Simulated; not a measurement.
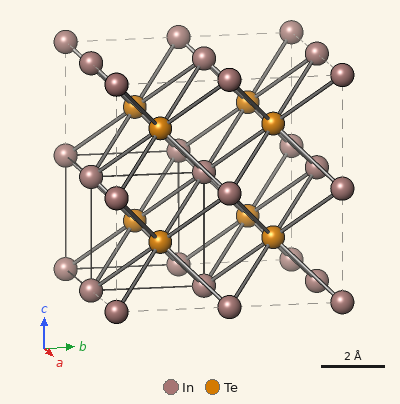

Structure drawing (ball-and-stick), viewed slightly off an axis. The solid box is one conventional unit cell, and 2×2×2 cells are shown.

The stoichiometry is InTe. The symmetry is that of Pm-3m (No. 221), on a primitive cubic lattice. The prototype is caesium chloride (CsCl, B2) type. With Z = 1, the cell contains 1 In, 1 Te. Each In atom has eight Te in a cubic arrangement at about 3.2 Å around it. Te bonds to eight In in a cubic arrangement at about 3.2 Å. The bonds build a three-dimensional framework.

The starting point was a structure as deposited in the Crystallography Open Database. The cell was then strained or its atoms displaced on purpose. A calculation with the program used it as input.

Cost: the PBEsol single point behind this (2 atoms in its input) needed 2.8 s of wall time on one thread (processor not recorded). The program was a development build.
